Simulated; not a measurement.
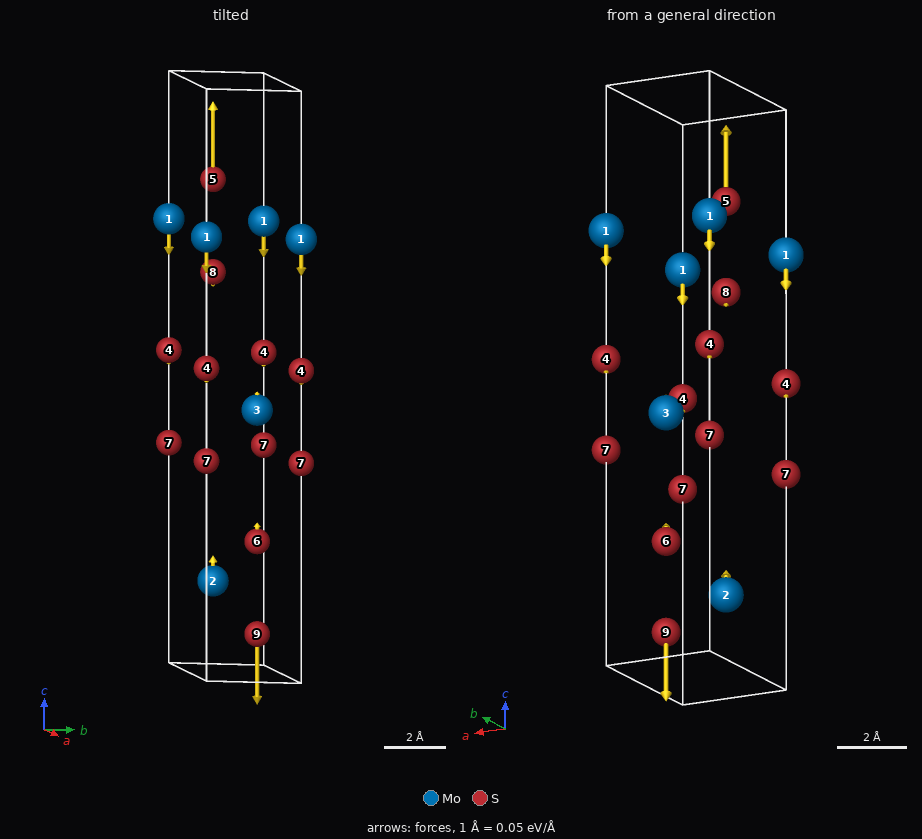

The image is a spheres-only drawing of a crystal, viewed slightly off an axis and from a general direction. The frame is the simulation cell; atoms at its boundary are shown with their periodic copies. The arrows are the computed forces on the atoms.

System: MoS2. Setup: DFT PBE+D3(BJ), scalar-relativistic, plane waves, PAW; plane-wave cutoff 420 eV, a 10×10×2 k-point mesh, Gaussian smearing of 0.05 eV, no spin polarisation.

Question: Is the structure at rest?

Answer: No. The atoms still feel forces of up to about 0.11 eV/Å, above a usual threshold of 0.01 to 0.03 eV/Å.

Provenance: a structure as deposited in the Crystallography Open Database. The cell was then strained or its atoms displaced on purpose. A calculation with the program used it as input.

Timing: the PBE+D3(BJ) single point behind this (9 atoms in its input) needed 6.5 s on 2 threads of Intel Xeon 6975P-C (Granite Rapids), with a peak memory of 0.55 GiB. The host was shared, so the time is rough. The program was a development build.
